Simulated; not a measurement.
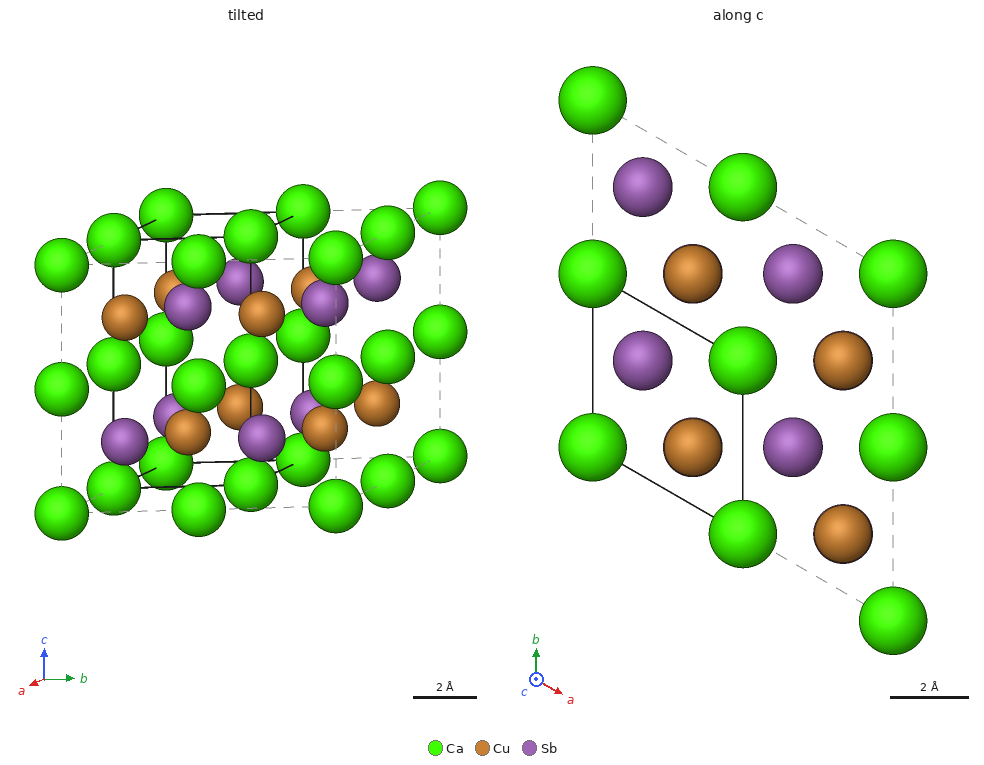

View slightly off an axis and along the c axis, drawn as a spheres-only model. One simulation cell is drawn solid; the view covers 2×2×1 cells.

Input used:
```yaml
crystal:
  lattice:
    - [4.4510004017, 0.0, 0.0]
    - [-2.2255002009, 3.8546794202, 0.0]
    - [0.0, 0.0, 8.146]
  atoms:
    - { symbol: Ca, position: [0.0, 0.0, 0.0] }
    - { symbol: Ca, position: [0.0, 0.0, 0.5] }
    - { symbol: Cu, position: [0.3333333333, 0.6666666667, 0.25] }
    - { symbol: Cu, position: [0.6666666667, 0.3333333333, 0.75] }
    - { symbol: Sb, position: [0.3333333333, 0.6666666667, 0.7555241836] }
    - { symbol: Sb, position: [0.6666666667, 0.3333333333, 0.25] }
basis:
  ecutwfc: 420
kpoints:
  mp_grid: { grid: [9, 9, 4] }
hamiltonian:
  xc: pbe
scf:
  occupations: { method: gaussian, width: 0.1 }
output:
  forces: true
  stress: true
  eigenvalues: true
```

Level of theory and settings: unnamed code, DFT PBE, scalar-relativistic, plane waves, PAW, a kinetic-energy cutoff of 420 eV, 9×9×4 k-mesh, Gaussian smearing of 0.1 eV, no spin polarisation.

> Is it conducting or gapped at this level?

No gap: in this calculation bands cross the Fermi level.

> Which way would the volume go on relaxing?

The computed pressure is 1.0 GPa (compressed: it would expand).

Provenance: a structure as deposited in the Crystallography Open Database. The cell was then strained or its atoms displaced on purpose. It went into a calculation with the program.

Run time: the PBE single point behind this (6 atoms in its input) took 17 s of wall time on one thread (processor not recorded). The program was a development build.
